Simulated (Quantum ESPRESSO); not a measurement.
## CsPbCl$_{3}$: 7 runs along one coordinate

System: CsPbCl$_{3}$ (5 atoms in the cell).
Method: Kohn-Sham DFT of a periodic cell, PBE, SSSP 1.3 efficiency PBE, no spin polarisation (Quantum ESPRESSO 7.5).

The 7 runs differ only in the geometry, by an even scaling of the cell at fixed fractional positions. The structure derives from an entry of the Crystallography Open Database.

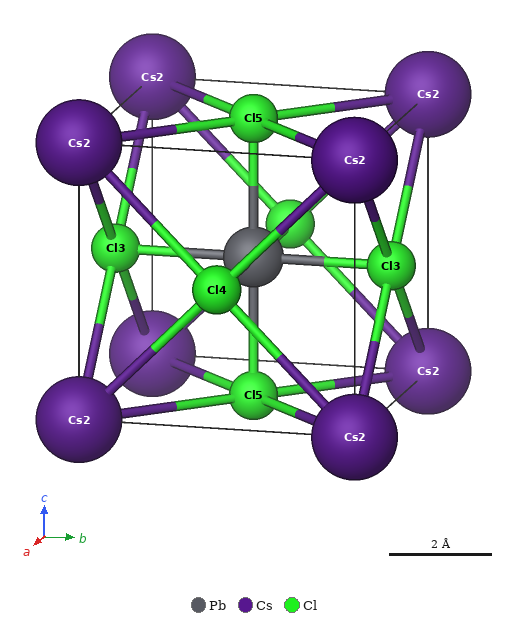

Figure 1. The structure of run 4 (ball-and-stick view of the cell of the calculation, seen slightly off an axis; atoms are numbered from 1 in the order of the input).

**Input of run 4**
```
&CONTROL
  calculation = 'scf'
  prefix = 'pwscf'
  outdir = './tmp'
  pseudo_dir = './pseudo'
  tprnfor = .true.
  tstress = .true.
  disk_io = 'nowf'
/
&SYSTEM
  ibrav = 0
  nat = 5
  ntyp = 3
  ecutwfc = 55
  ecutrho = 440
  nbnd = 31
  occupations = 'smearing'
  smearing = 'fd'
  degauss = 0.00367493
/
&ELECTRONS
  conv_thr = 1d-09
  electron_maxstep = 120
  mixing_beta = 0.5
/
ATOMIC_SPECIES
Pb   207.2000 Pb.pbe-dn-kjpaw_psl.0.2.2.UPF
Cs   132.9055 Cs_pbe_v1.uspp.F.UPF
Cl    35.4500 cl_pbe_v1.4.uspp.F.UPF
CELL_PARAMETERS angstrom
   5.6050000000    0.0000000000    0.0000000000
   0.0000000000    5.6050000000    0.0000000000
   0.0000000000    0.0000000000    5.6050000000
ATOMIC_POSITIONS crystal
Pb     0.5000000000    0.5000000000    0.5000000000
Cs     0.0000000000    0.0000000000    0.0000000000
Cl     0.5000000000    0.0000000000    0.5000000000
Cl     0.0000000000    0.5000000000    0.5000000000
Cl     0.5000000000    0.5000000000    0.0000000000
K_POINTS automatic
5 5 5 0 0 0
```

Command:
```bash
OMP_NUM_THREADS=1 pw.x -in pw.in > pw.out
```

Run 3 differs from it as follows:
```diff
-   5.6050000000    0.0000000000    0.0000000000
-   0.0000000000    5.6050000000    0.0000000000
-   0.0000000000    0.0000000000    5.6050000000
+   5.5673814169    0.0000000000    0.0000000000
+   0.0000000000    5.5673814169    0.0000000000
+   0.0000000000    0.0000000000    5.5673814169
```

**Results, with one run withheld**

```csv
run,volume per atom (Å³),"free energy per atom, from the lowest run given (meV)",pressure (GPa),gap on the mesh (eV)
1,33.104,48.59,3.80,2.81
2,33.809,33.44,3.03,2.86
3,34.513,?,?,?
4,35.217,12.49,1.71,2.96
5,35.922,6.07,1.15,3.01
6,36.626,1.98,0.65,3.04
7,37.330,0.00,0.19,3.08
```

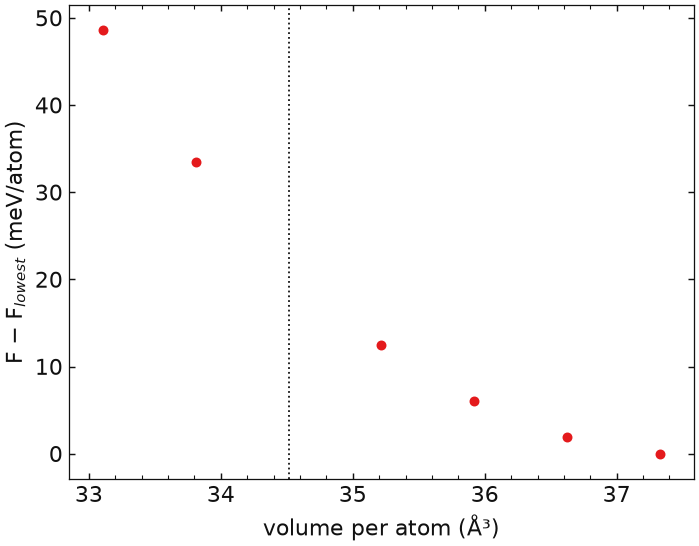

Figure 2. Free energy per atom of the runs given; the dotted line marks run 3.

Fit the runs given and predict run 3.

A cubic polynomial in V^(−2/3) (the Birch–Murnaghan form), fitted to the 6 runs given, misses them by at most 0.01 meV per atom. With x = V^(−2/3) − 0.09296 Å⁻², it reads F = 11.797 + 6016.4 x + 7.5972e+05 x² + 2.3934e+06 x³ (meV per atom). At run 3 it gives 21.52 meV per atom, and the run itself gives 21.52. The slope of the fit gives a pressure −dF/dV of 2.37 GPa there, and the run prints 2.33 GPa. The fit has no minimum inside this range. The gap on the mesh goes, without turning, from 2.81 eV in run 1 to 3.08 eV in run 7; run 3 has 2.91 eV. These are gaps of this functional on this mesh, which can miss the band edges; they aren't the measured gap.

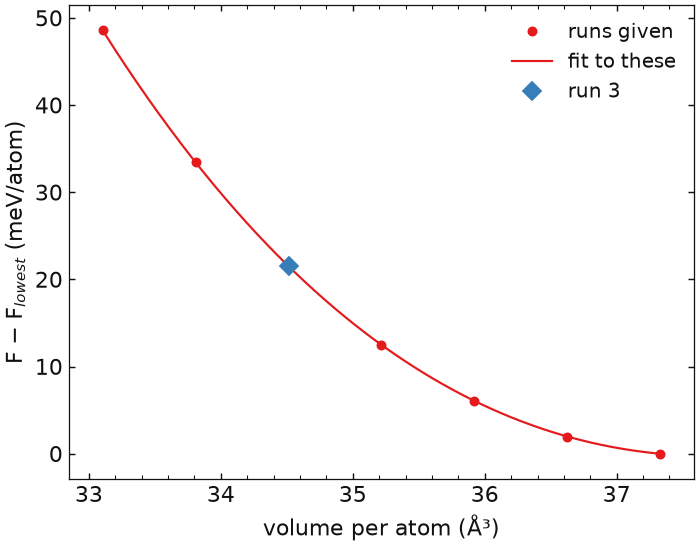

Figure 3. The fit and the withheld run.

**Some lines of the output (run 3)**
```
[...]
     total energy              =   -1033.99297241 Ry
     total energy              =   -1034.04346805 Ry
     total energy              =   -1034.05011453 Ry
     total energy              =   -1034.05042008 Ry
     total energy              =   -1034.05050750 Ry
     total energy              =   -1034.05051140 Ry
     total energy              =   -1034.05051377 Ry
     total energy              =   -1034.05051397 Ry
     total energy              =   -1034.05051403 Ry
     the Fermi energy is     5.2965 ev
!    total energy              =   -1034.05051404 Ry
     The total energy is F=E-TS. E is the sum of the following terms:
     Computing stress (Cartesian axis) and pressure
          total   stress  (Ry/bohr**3)                   (kbar)     P=       23.34
```

Notes on the run: negative rho. Spin–orbit coupling is left out, which matters for Pb.

Timing: 7 timed runs behind this (PBE single point; inputs of 5 atoms) took 2.1 to 3.3 min of wall time each (median 2.4 min), on one thread of Intel Xeon at 2.7 GHz. The hosts were shared, so the times are rough.
